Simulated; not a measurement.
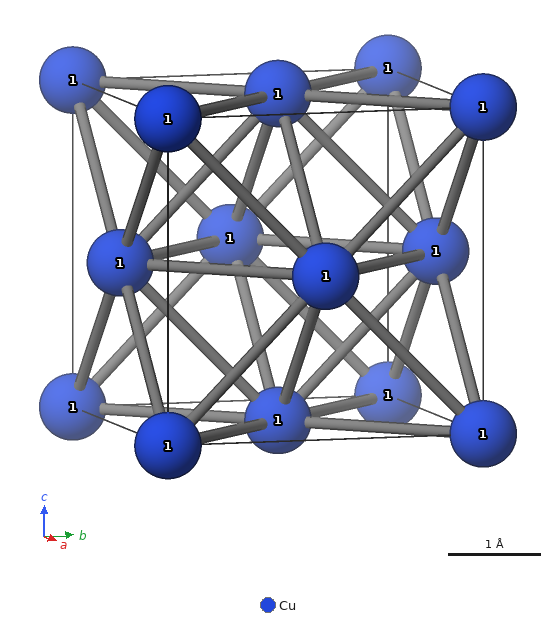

**Figure 1.** The starting structure (ball-and-stick view of the cell 4 times as large as that of the calculation, set on its symmetry axes, seen slightly off an axis; atoms are numbered from 1 in the order of the input). An atom can appear more than once, as a periodic image. Near neighbours in the periodic cell (some may lie outside the picture): Cu has 12 Cu at 2.56 Å.

**Cu: geometry relaxation**

The run: geometry relaxation of Cu (Fm-3m, 1 atom in the cell). Method and program: DFT PBEsol, scalar-relativistic, plane waves, PAW, no spin polarisation.

The structure derives from an entry of the Crystallography Open Database. Figures and captions count atoms from 1; the log counts them from 0 in places.

Input
```yaml
crystal:
  lattice:
    - [0.0, 1.8075, 1.8075]
    - [1.8075, 0.0, 1.8075]
    - [1.8075, 1.8075, 0.0]
  atoms:
    - { symbol: Cu, position: [0.0, 0.0, 0.0] }
basis:
  ecutwfc: 420
kpoints:
  mp_grid: { grid: [20, 20, 20] }
hamiltonian:
  xc: pbesol
scf:
  occupations: { method: gaussian, width: 0.1 }
output:
  forces: true
  stress: true
  eigenvalues: true
  write_density: true
  write_potential: true
  elf: true
  volumetric_format: npy
relax:
  adjacent_minimum: "off"
  f_tol: 0.005
  max_steps: 80
  cell: { stress_tol: 0.05 }
```

Machine: 2 threads of Intel Xeon (Sapphire Rapids), 32 GiB of memory available, shared host.

Run as:
```bash
dft run input.yaml --threads 2 --pin off --max-ram 5120MiB --backend cpu --events-out ev --progress --plain --runs-dir out
```

The program's output
```
Engine: dft, x86_64-unknown-linux-gnu
Pseudopotentials: kind: paw
Pseudopotential: Cu, paw, valence charge 19, recommended cutoff 420 eV (normal), Cu.paw
Functional definition: PBEsol
  exchange = pbesol_x
  correlation = pbesol_c
Crystal: 1 atoms, lattice volume = 11.810 Å³
Basis set: ecut = 420 eV, 259 PW (Γ), exchange–correlation on 36×36×36 points (8 copies of the dense FFT grid, shifted against one another)
Bands: 14, of which v1, the nominal top of the filled ones, is band 10 counted from 1 (9 counted from 0)
Symmetry: 48 space group operations
Space group: Fm-3m (ITA 225), of the structure as read, at distance tolerance 2.3e-5 Å
k-points: 256 of 8000
Non-local potential: Cu, projectors of the file, l = 0: 3, l = 1: 2, l = 2: 3, l = 3: 1
PAW form: soft (Blöchl's): semilocal exchange-correlation on the pseudo side does not see the compensation charge
PAW frozen core: Cu, regenerated for the run's functional, and the local potential with it (the file was generated under x = pbe(κ = 0.804, μ = 0.2195149727645171), c = pbe(β = 0.06672455060314922))
PAW one-centre angular grid: Cu, 590 points (default); XC on 64 Gauss nodes
Initial density: superposition of atomic densities (neutral atoms: chi_scale 0, normalization atom), corrected by the library's trained network
Initial wavefunctions: pseudopotential atomic-orbital guess
Functional: x = pbesol(κ = 0.804, μ = 0.12345679012345678), c = pbesol(β = 0.046)
SCF iter   1: F=—  HF=-6588.769978 eV  |F-HF|=—  |Δ(HF+E_count)|=         —  Δρ=2.06e-2  dr2=2.60e-2  ethr=1.77e-3  ⟨swp⟩=5.3  Hψ=17843  notcnv=0
preconditioner: auto → none  [metal: Δε(μ)=0.063 eV  Ē_g=16.904 eV  σ=0.100 eV  W_gap=0.33  n_scr=0 (ndim 8)  ℏωp=35.8 eV  f_vac=0.000  D(μ)=0.29/eV (n_scr^D=0)]
SCF iter   2: F=—  HF=-6588.763945 eV  |F-HF|=—  |Δ(HF+E_count)|=   6.03e-3  Δρ=8.91e-4  dr2=3.41e-5  ethr=1.37e-4  ⟨swp⟩=2.8  Hψ=7652  notcnv=0  defer=94
SCF iter   3: F=—  HF=-6588.763934 eV  |F-HF|=—  |Δ(HF+E_count)|=   1.16e-5  Δρ=9.31e-4  dr2=4.20e-5  ethr=1.79e-7  ⟨swp⟩=2.0  Hψ=5972  notcnv=0  defer=94
SCF iter   4: F=—  HF=-6588.763958 eV  |F-HF|=—  |Δ(HF+E_count)|=   2.40e-5  Δρ=6.81e-5  dr2=2.27e-7  ethr=1.79e-7  ⟨swp⟩=1.0  Hψ=3481  notcnv=0  defer=94
iter 5 did not close the SCF: its close was put off for the readings that it lacked (scf_convergence_deferred on its scf_iter line)
SCF iter   5: F=-6588.763957 eV  HF=-6588.763957 eV  |F-HF|=2.55e-10  |Δ(HF+E_count)|=   2.02e-7  Δρ=2.69e-6  dr2=4.37e-10  ethr=1.19e-9  ⟨swp⟩=2.3  Hψ=5310  notcnv=0  defer=94
SCF iter   6: F=-6588.763957 eV  HF=-6588.763957 eV  |F-HF|=2.09e-11  |Δ(HF+E_count)|=  2.46e-11  Δρ=4.37e-7  dr2=7.47e-12  ethr=2.30e-12  ⟨swp⟩=5.3  Hψ=18803  notcnv=0
SCF 1 converged in 6 iterations: F = -6588.763957 eV  dr2 = 7.47e-12
  greatest PAW one-centre occupation: 1.000 electrons in one spin orbital (limit 2), on the Cu atom at site 0 (counted from 0), in its partial waves of l = 0
relax step   1: F+E_penalty+E_count = -6588.76395732 eV  Δ(F+E_penalty+E_count) = +0.000e0 eV  max|allowed force component| = 0.000e0 eV/Å  Δτ_max = 0.0000 Å  P = -6.475 GPa  Ω = 11.810 Å³  (6 SCF iters, dr2 threshold 1.00e-7 eV, accepted)
Crystal: 1 atoms, lattice volume = 11.550 Å³
Basis set: ecut = 420 eV, 229 PW (Γ), exchange–correlation on 36×36×36 points (8 copies of the dense FFT grid, shifted against one another)
Initial density: handed on by an earlier stage of this run
Initial wavefunctions: those handed on with the density
iter 1 solved again at ethr=3.09e-5 eV; its pass at ethr=3.10e-3 eV (dr2=5.88e-3 eV) is discarded
SCF iter   1: F=—  HF=-6588.773412 eV  |F-HF|=—  |Δ(HF+E_count)|=         —  Δρ=8.89e-3  dr2=5.80e-3  ethr=3.09e-5  ⟨swp⟩=1.0  Hψ=22920  notcnv=0
preconditioner: auto → none  [metal: Δε(μ)=0.064 eV  Ē_g=17.219 eV  σ=0.100 eV  W_gap=0.34  n_scr=0 (ndim 8)  ℏωp=36.2 eV  f_vac=0.000  D(μ)=0.28/eV (n_scr^D=0)]
SCF iter   2: F=—  HF=-6588.772212 eV  |F-HF|=—  |Δ(HF+E_count)|=   1.20e-3  Δρ=6.77e-4  dr2=3.28e-5  ethr=3.05e-5  ⟨swp⟩=2.1  Hψ=4907  notcnv=0
SCF iter   3: F=—  HF=-6588.772160 eV  |F-HF|=—  |Δ(HF+E_count)|=   5.27e-5  Δρ=4.72e-4  dr2=2.11e-5  ethr=1.73e-7  ⟨swp⟩=2.0  Hψ=5827  notcnv=0
SCF iter   4: F=—  HF=-6588.772153 eV  |F-HF|=—  |Δ(HF+E_count)|=   6.32e-6  Δρ=5.43e-5  dr2=7.24e-8  ethr=1.11e-7  ⟨swp⟩=2.3  Hψ=5072  notcnv=0
iter 5 did not close the SCF: its close was put off for the readings that it lacked (scf_convergence_deferred on its scf_iter line)
SCF iter   5: F=-6588.772154 eV  HF=-6588.772154 eV  |F-HF|=2.62e-10  |Δ(HF+E_count)|=   2.80e-7  Δρ=1.39e-6  dr2=1.37e-10  ethr=3.81e-10  ⟨swp⟩=2.0  Hψ=6044  notcnv=0
SCF iter   6: F=-6588.772154 eV  HF=-6588.772154 eV  |F-HF|=9.09e-13  |Δ(HF+E_count)|=  4.91e-11  Δρ=1.29e-7  dr2=8.09e-13  ethr=1.00e-12  ⟨swp⟩=4.1  Hψ=15959  notcnv=0
SCF 2 converged in 6 iterations: F = -6588.772154 eV  dr2 = 8.09e-13
relax step   2: F+E_penalty+E_count = -6588.77215369 eV  Δ(F+E_penalty+E_count) = -8.196e-3 eV  max|allowed force component| = 0.000e0 eV/Å  Δτ_max = 0.0000 Å  P = -3.307 GPa  Ω = 11.550 Å³  energy of the carried Pulay correction = +1.799e-4 eV  (6 SCF iters, accepted)
Crystal: 1 atoms, lattice volume = 11.290 Å³
iter 1 solved again at ethr=3.10e-5 eV; its pass at ethr=3.10e-3 eV (dr2=5.90e-3 eV) is discarded
SCF iter   1: F=—  HF=-6588.776098 eV  |F-HF|=—  |Δ(HF+E_count)|=         —  Δρ=9.02e-3  dr2=5.83e-3  ethr=3.10e-5  ⟨swp⟩=1.0  Hψ=23003  notcnv=0
preconditioner: auto → none  [metal: Δε(μ)=0.046 eV  Ē_g=17.495 eV  σ=0.100 eV  W_gap=0.24  n_scr=0 (ndim 8)  ℏωp=36.7 eV  f_vac=0.000  D(μ)=0.27/eV (n_scr^D=0)]
SCF iter   2: F=—  HF=-6588.774878 eV  |F-HF|=—  |Δ(HF+E_count)|=   1.22e-3  Δρ=6.95e-4  dr2=3.14e-5  ethr=3.07e-5  ⟨swp⟩=2.2  Hψ=4920  notcnv=0
SCF iter   3: F=—  HF=-6588.774829 eV  |F-HF|=—  |Δ(HF+E_count)|=   4.93e-5  Δρ=4.75e-4  dr2=2.09e-5  ethr=1.65e-7  ⟨swp⟩=2.0  Hψ=5835  notcnv=0
SCF iter   4: F=—  HF=-6588.774822 eV  |F-HF|=—  |Δ(HF+E_count)|=   6.21e-6  Δρ=5.81e-5  dr2=8.31e-8  ethr=1.10e-7  ⟨swp⟩=2.6  Hψ=4985  notcnv=0
iter 5 did not close the SCF: its close was put off for the readings that it lacked (scf_convergence_deferred on its scf_iter line)
SCF iter   5: F=-6588.774823 eV  HF=-6588.774823 eV  |F-HF|=9.09e-12  |Δ(HF+E_count)|=   3.52e-7  Δρ=1.29e-6  dr2=8.34e-11  ethr=4.38e-10  ⟨swp⟩=2.0  Hψ=6044  notcnv=0
SCF iter   6: F=-6588.774823 eV  HF=-6588.774823 eV  |F-HF|=0.00e0  |Δ(HF+E_count)|=  8.55e-11  Δρ=1.36e-7  dr2=1.26e-12  ethr=1.00e-12  ⟨swp⟩=4.0  Hψ=15508  notcnv=0
SCF 3 converged in 6 iterations: F = -6588.774823 eV  dr2 = 1.26e-12
relax step   3: F+E_penalty+E_count = -6588.77482270 eV  Δ(F+E_penalty+E_count) = -2.669e-3 eV  max|allowed force component| = 0.000e0 eV/Å  Δτ_max = 0.0000 Å  P = +0.328 GPa  Ω = 11.290 Å³  energy of the carried Pulay correction = +3.634e-4 eV  (6 SCF iters, accepted)
Crystal: 1 atoms, lattice volume = 11.312 Å³
iter 1 solved again at ethr=2.31e-7 eV; its pass at ethr=3.10e-3 eV (dr2=4.38e-5 eV) is discarded
SCF iter   1: F=—  HF=-6588.774839 eV  |F-HF|=—  |Δ(HF+E_count)|=         —  Δρ=7.64e-4  dr2=4.21e-5  ethr=2.31e-7  ⟨swp⟩=1.7  Hψ=20982  notcnv=0
preconditioner: auto → none  [metal: Δε(μ)=0.066 eV  Ē_g=17.527 eV  σ=0.100 eV  W_gap=0.34  n_scr=0 (ndim 8)  ℏωp=36.6 eV  f_vac=0.000  D(μ)=0.27/eV (n_scr^D=0)]
SCF iter   2: F=—  HF=-6588.774830 eV  |F-HF|=—  |Δ(HF+E_count)|=   9.36e-6  Δρ=5.99e-5  dr2=2.19e-7  ethr=2.21e-7  ⟨swp⟩=2.1  Hψ=4905  notcnv=0
SCF iter   3: F=—  HF=-6588.774830 eV  |F-HF|=—  |Δ(HF+E_count)|=   3.63e-7  Δρ=4.02e-5  dr2=1.51e-7  ethr=1.15e-9  ⟨swp⟩=2.0  Hψ=5901  notcnv=0
iter 4 did not close the SCF: its close was put off for the readings that it lacked (scf_convergence_deferred on its scf_iter line)
SCF iter   4: F=-6588.774830 eV  HF=-6588.774830 eV  |F-HF|=2.11e-9  |Δ(HF+E_count)|=   3.89e-8  Δρ=5.39e-6  dr2=6.96e-10  ethr=7.93e-10  ⟨swp⟩=2.5  Hψ=4882  notcnv=0
iter 5 did not close the SCF: its close was put off for the readings that it lacked (scf_convergence_deferred on its scf_iter line)
SCF iter   5: F=-6588.774830 eV  HF=-6588.774830 eV  |F-HF|=1.27e-11  |Δ(HF+E_count)|=   3.01e-9  Δρ=2.68e-7  dr2=5.68e-12  ethr=3.66e-12  ⟨swp⟩=2.0  Hψ=6047  notcnv=0
SCF iter   6: F=-6588.774830 eV  HF=-6588.774830 eV  |F-HF|=1.82e-12  |Δ(HF+E_count)|=    0.00e0  Δρ=1.70e-8  dr2=1.74e-14  ethr=1.00e-12  ⟨swp⟩=4.0  Hψ=14134  notcnv=0
SCF 4 converged in 6 iterations: F = -6588.774830 eV  dr2 = 1.74e-14
relax step   4: F+E_penalty+E_count = -6588.77482968 eV  Δ(F+E_penalty+E_count) = -6.980e-6 eV  max|allowed force component| = 0.000e0 eV/Å  Δτ_max = 0.0000 Å  P = +0.004 GPa  Ω = 11.312 Å³  energy of the carried Pulay correction = +3.479e-4 eV  (6 SCF iters, accepted)
Initial wavefunctions: pseudopotential atomic-orbital guess (no wavefunctions were taken with the density)
iter 1 solved again at ethr=9.99e-10 eV; its pass at ethr=3.10e-3 eV (dr2=1.90e-7 eV) is discarded
SCF iter   1: F=—  HF=-6588.774424 eV  |F-HF|=—  |Δ(HF+E_count)|=         —  Δρ=1.12e-4  dr2=1.88e-7  ethr=9.99e-10  ⟨swp⟩=3.6  Hψ=29447  notcnv=0
preconditioner: auto → none  [metal: Δε(μ)=0.066 eV  Ē_g=17.523 eV  σ=0.100 eV  W_gap=0.34  n_scr=0 (ndim 8)  ℏωp=36.6 eV  f_vac=0.000  D(μ)=0.27/eV (n_scr^D=0)]
SCF iter   2: F=—  HF=-6588.774423 eV  |F-HF|=—  |Δ(HF+E_count)|=   5.45e-7  Δρ=7.00e-5  dr2=2.30e-7  ethr=9.92e-10  ⟨swp⟩=2.0  Hψ=5896  notcnv=0
SCF iter   3: F=—  HF=-6588.774423 eV  |F-HF|=—  |Δ(HF+E_count)|=   5.05e-8  Δρ=2.89e-5  dr2=4.03e-8  ethr=9.92e-10  ⟨swp⟩=2.3  Hψ=4662  notcnv=0
SCF iter   4: F=—  HF=-6588.774423 eV  |F-HF|=—  |Δ(HF+E_count)|=   1.37e-8  Δρ=2.92e-6  dr2=2.00e-10  ethr=2.12e-10  ⟨swp⟩=2.1  Hψ=4960  notcnv=0
iter 5 did not close the SCF: its close was put off for the readings that it lacked (scf_convergence_deferred on its scf_iter line)
SCF iter   5: F=-6588.774423 eV  HF=-6588.774423 eV  |F-HF|=1.82e-12  |Δ(HF+E_count)|=  1.71e-10  Δρ=5.10e-8  dr2=1.12e-13  ethr=1.06e-12  ⟨swp⟩=2.6  Hψ=6265  notcnv=0
SCF iter   6: F=-6588.774423 eV  HF=-6588.774423 eV  |F-HF|=0.00e0  |Δ(HF+E_count)|=    0.00e0  Δρ=8.76e-9  dr2=1.45e-15  ethr=1.00e-12  ⟨swp⟩=3.0  Hψ=12501  notcnv=0
SCF 5 converged in 6 iterations: F = -6588.774423 eV  dr2 = 1.45e-15
relax step   5: F+E_penalty+E_count = -6588.77442337 eV  Δ(F+E_penalty+E_count) = +4.063e-4 eV  max|allowed force component| = 0.000e0 eV/Å  Δτ_max = 0.0000 Å  P = +0.042 GPa  Ω = 11.312 Å³  stress off target by 4.21e-2 GPa  SCF on the basis re-selected at this cell (its energy is not comparable with the rows above)  (6 SCF iters)
```

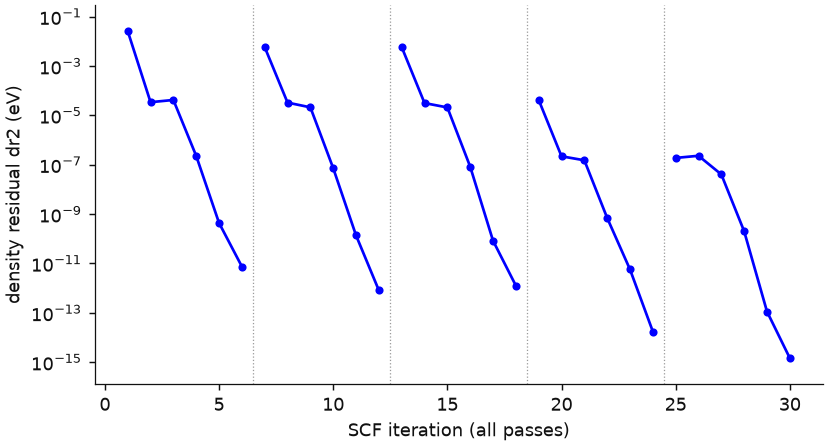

**Figure 2.** Convergence of the self-consistent field: density residual dr2 against the SCF iteration. The dotted lines part the SCF passes of the relaxation: geometry steps, rejected trials and re-solves on a re-selected basis. The 5 passes take 6 iterations each, 30 in all.

```
basis re-selected at this cell: Δ(F+E_penalty+E_count) = +4.063e-4 eV, ΔP = +0.038 GPa vs the last step (what re-selecting the basis moved, of the pressure what is left beyond the Pulay correction that the steps carried, after the strain that the cell walked since its last selection, with what the two solves' SCF thresholds leave and, on support functions, any second-order correction that the steps lacked; it is no measure of the basis error at this ecutwfc). This SCF's stress stands 4.21e-2 GPa from its target on what of the cell is left free (relax.cell.stress_tol is 5.00e-2 GPa) and its largest allowed force component is 0.00e0 eV/Å (relax.f_tol is 5.00e-3 eV/Å): within both
SCF converged after 6 iterations
Free energy (F): -6588.774423 eV
Harris-Foulkes:  -6588.774423 eV  (|F-HF|=0.00e0)
Internal energy: -6588.773091 eV  (E = F + TS)
E sigma→0 (E₀):  -6588.773757 eV
Entropy (-TS):   -0.001332 eV (-1.332 meV/atom)
Fermi energy:    17.503958 eV
--- Per-component energies (eV) ---
  E_band       = -345.452734
  E_kinetic    = 300.650911
  E_local      = -3969.708968  (includes V_loc(G=0)·N_el)
  E_nonlocal   = 391.069287
  E_hartree    = 1748.434539
  E_xc         = -89.406199
  E_vxc        = -115.895845  (∫ρ·V_xc dr)
  E_paw        = -1625.804653  (= ΣΔE_a)
  E_vpaw       = -448.437415  (= ΣTr[D̂ρ^β])
  E_aug_tail   = 0.000217  (compensation charges beyond the density's cutoff)
  E_ewald      = -3344.214428
  E_core_change = 0.206202  (= ΣΔE_core)
  E_smearing   = -0.001332  (= −TS)
  E_closure    = 0.000000  (closes the sum)
  Σ components = -6588.774423   (vs F -6588.774423, Δ=0.00e0)
--- Forces (eV/Å), atoms counted from 1 ---
  atom   1  Cu    -0.00000000     0.00000000    -0.00000000
  max |Σ_I F_I| component: 9.86e-32 eV/Å
--- Stress (GPa, compression-positive) ---
        0.042106       0.000000       0.000000
        0.000000       0.042106      -0.000000
        0.000000      -0.000000       0.042106
  P = ⅓ Tr σ = 0.0421 GPa (0.421 kbar)
--- Band table (eV; the first three rows and the last of 256) ---
  k-point 0: bands = ["-94.8269", "-52.2782", "-52.2782", "-52.2782", "7.7485", "14.3937", "14.3937", "14.3937", "15.2959", "15.2959", "40.4654", "43.2859", "43.2859", "43.2859"]
  k-point 1: bands = ["-94.8265", "-52.2813", "-52.2786", "-52.2786", "7.8427", "14.3722", "14.4126", "14.4126", "15.2882", "15.2882", "39.9938", "42.0129", "42.9754", "42.9754"]
  k-point 2: bands = ["-94.8252", "-52.2905", "-52.2800", "-52.2800", "8.1228", "14.3127", "14.4634", "14.4634", "15.2708", "15.2708", "38.0097", "41.2870", "42.3768", "42.3768"]
  k-point 255: bands = ["-94.8042", "-52.3640", "-52.3640", "-52.3281", "13.1730", "13.8287", "13.8287", "15.2455", "16.0644", "23.8487", "23.8487", "26.0335", "26.6452", "46.2990"]
--- Relaxed structure (4 steps of the walk, 4 accepted, 1 SCFs on fresh bases) ---
  F+E_penalty+E_count = -6588.77442337 eV   max|allowed force component| = 0.000e0 eV/Å   (the final SCF, on the basis selected at the relaxed cell)
  cell:  # Å, volume = 11.3116 Å³
    - [-9.394592235601856e-35, 1.7816860088118602, 1.7816860088118602]
    - [1.7816860088118602, 8.120749227377958e-35, 1.7816860088118602]
    - [1.7816860088118602, 1.7816860088118602, -2.643224242064587e-34]
  atoms:
    - { symbol: Cu, position: [0.0, 0.0, 0.0] }
```

Trajectory as extended XYZ (Å, eV, eV/Å), 5 frames, from step=1 to step=5
```
1
Lattice="0.0000 1.8075 1.8075 1.8075 0.0000 1.8075 1.8075 1.8075 0.0000" Properties=species:S:1:pos:R:3:forces:R:3 step=1 energy=-6588.76396 pressure_GPa=-6.48
Cu    0.0000    0.0000    0.0000    0.0000   0.0000   0.0000
1
Lattice="0.0000 1.7941 1.7941 1.7941 0.0000 1.7941 1.7941 1.7941 0.0000" Properties=species:S:1:pos:R:3:forces:R:3 step=2 energy=-6588.77215 pressure_GPa=-3.31
Cu    0.0000    0.0000    0.0000    0.0000   0.0000   0.0000
1
Lattice="0.0000 1.7805 1.7805 1.7805 0.0000 1.7805 1.7805 1.7805 0.0000" Properties=species:S:1:pos:R:3:forces:R:3 step=3 energy=-6588.77482 pressure_GPa=0.33
Cu    0.0000    0.0000    0.0000    0.0000   0.0000   0.0000
1
Lattice="0.0000 1.7817 1.7817 1.7817 0.0000 1.7817 1.7817 1.7817 0.0000" Properties=species:S:1:pos:R:3:forces:R:3 step=4 energy=-6588.77483 pressure_GPa=0.00
Cu    0.0000    0.0000    0.0000    0.0000   0.0000   0.0000
1
Lattice="0.0000 1.7817 1.7817 1.7817 0.0000 1.7817 1.7817 1.7817 0.0000" Properties=species:S:1:pos:R:3:forces:R:3 step=5 energy=-6588.77442 pressure_GPa=0.04
Cu    0.0000    0.0000    0.0000    0.0000   0.0000   0.0000
```

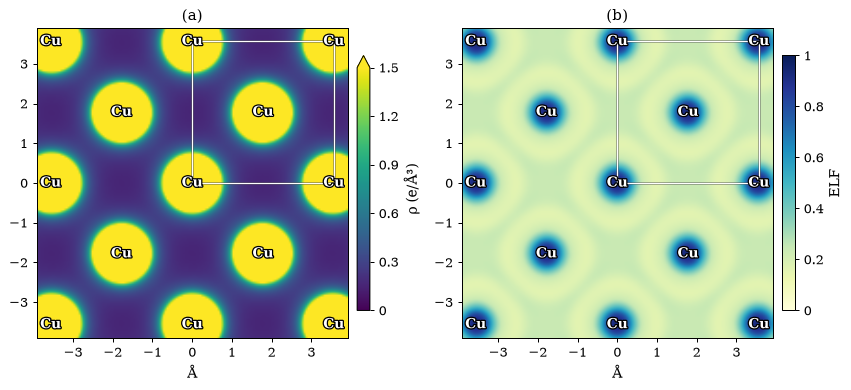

**Figure 3.** (a) valence charge density (pseudo); (b) electron localisation function on the (010) plane of the conventional cell. The section cuts through Cu sites. Cu–Cu (2.52 Å): ρ at the midpoint is about 0.29 e/Å³; the ELF is about 0.20 at the midpoint (no shared electron pair). Away from the nuclei the density in this plane falls to 0.16 e/Å³ at its lowest. The strong features right at Cu lie inside the PAW spheres (semicore, d or f shells) and say nothing about bonding. The plotted fields are those of the smooth pseudo-waves, so they aren't physical inside the PAW spheres.

Results in brief

```tsv
quantity	value
outcome	converged
space group (tolerance 0.01 Å)	Fm-3m (225)
electrons treated	19
free energy	−6588.7744 eV
Fermi energy	17.504 eV
gap on the k-point mesh	none (metallic)
pressure	0.04 GPa
final volume	11.31 Å³
largest force (length of the vector) at the end	under 0.001 eV/Å
final cell	a = 2.520 Å, b = 2.520 Å, c = 2.520 Å, α = 60.00°, β = 60.00°, γ = 60.00°
wall time	5.5 s (CPU time 10 s)
peak memory	0.41 GiB
```
